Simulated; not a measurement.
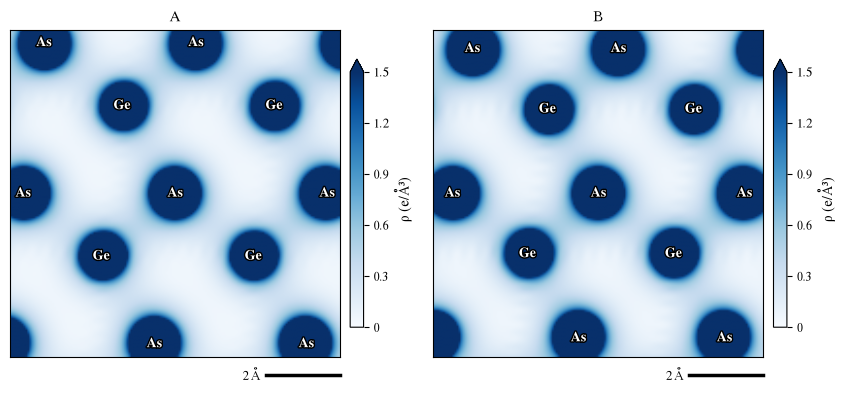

GeAs. The valence pseudo-density of two cells that differ in size, on the (001) plane of each (indices in the axes of the calculation cell), at one length scale and on one colour scale: A has 22.4 Å³ an atom and B 19.8.

Theory: Kohn-Sham DFT of a periodic cell, RPBE, spin-orbit coupling, built-in PAW.

The larger cell:

```xyz
2
Lattice="-1.9032 1.9032 3.0884 1.9032 -1.9032 3.0884 1.9032 1.9032 -3.0884" Properties=species:S:1:pos:R:3 pbc="T T T"
As    0.0000    0.0000    2.5693
Ge    0.0000    0.0000    6.1648
```

The smaller cell: a = 3.936 Å, b = 3.936 Å, c = 3.936 Å, α = 124.64°, β = 124.64°, γ = 82.14°.

> What does the compression do to the bonding and the properties?

From the larger cell to the smaller, the shortest Ge–As contact goes from 2.58 to 2.48 Å, and the density at its midpoint from 0.44 to 0.51 e/Å³; the pressure goes from −2.0 to 7 GPa.

Two timed runs behind this (RPBE single point with spin-orbit coupling; inputs of 2 atoms) took 53 s of wall time each, on one thread of Arm Neoverse V1. The hosts were shared, and the program was a development build.
